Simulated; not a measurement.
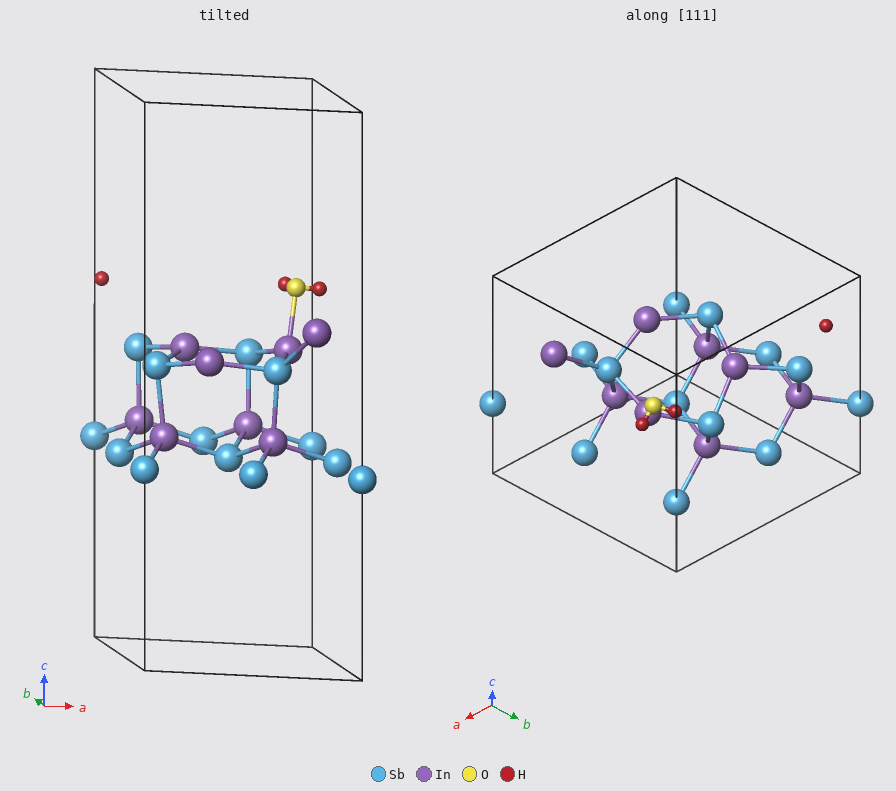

We look at a ball-and-stick model of the crystal slightly off an axis and along [111]. One simulation cell is framed, with atoms on its boundary repeated. Cell: a = 9.259 Å, b = 9.259 Å, c = 23.331 Å, α = 90.00°, β = 90.00°, γ = 120.00°.

The solid is In8Sb8H2O. One cell contains 8 In, 8 Sb, 2 H, 1 O, 19 atoms in all. O is linked to two H and one In in a trigonal pyramidal arrangement (about 1.0 Å to H, 2.6 Å to In). Each H atom is coordinated by one O at about 1.0 Å. The contacts within bonding distance build In8Sb8H2O layers parallel to (001).

Origin of the cell: a structure based on an entry of the Crystallography Open Database, from which, or from its relaxed cell, a slab was cut and an adsorbate added. Earlier steps of the study may have refined or changed the cell and positions. It was run through an electronic-structure code as a DFT input.

Timing: the PBE+D3(BJ) single point behind this (19 atoms in its input) took 39 s of wall time on 4 threads of Arm Neoverse V2, with a peak memory of 4.3 GiB. The host was shared, and the program was a development build.
